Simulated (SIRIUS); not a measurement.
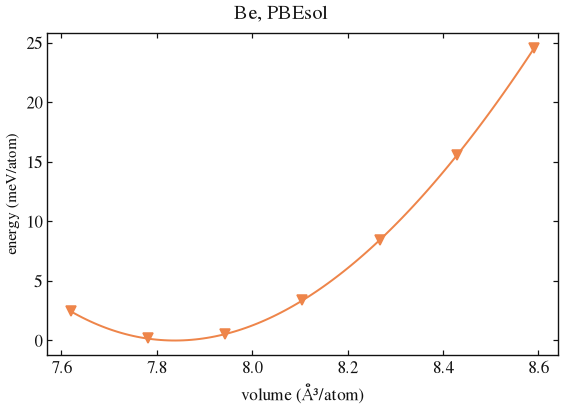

The picture above shows the energy against volume for Be, space group P6_3/mmc (No. 194).

Starting cell:
```yaml
crystal:
  lattice:
    - [2.28530, 0.00000, 0.00000]
    - [-1.14265, 1.97913, 0.00000]
    - [0.00000, 0.00000, 3.58420]
  atoms:
    - { symbol: Be, position: [0.66667, 0.33333, 0.75000] }
    - { symbol: Be, position: [0.33333, 0.66667, 0.25000] }
```

Calculation (SIRIUS 7.12.0): all-electron LAPW DFT, no spin polarisation; energies at scaled volumes of the given cell, shape and fractions fixed, counted from the fit's minimum, third-order Birch-Murnaghan fit. Level: PBEsol.

```
         setting                                                              value
          k mesh                                                            13×13×8
     occupations                                                        Fermi–Dirac
  smearing width                                                            0.05 eV
      potentials                                               all electron FP LAPW
program settings  basis apw+lo standard, gk cutoff 3.42 1/bohr, pw cutoff 20 1/bohr
```

Q: What equilibrium volume and bulk modulus follow from the curve?

A: A third-order Birch–Murnaghan fit gives V0 = 7.84 Å³/atom, B0 = 124 GPa and B′ = 3.3.

Note: the atomic fractions, and in a volume scan the shape, are frozen while scaling, which makes layered, chain and framework solids too stiff.

Cost: the PBEsol equation of state behind this (2 atoms in its input) took 2 min (wall time) on one thread of Arm Neoverse V1. The host was shared with other jobs, which can slow a run.
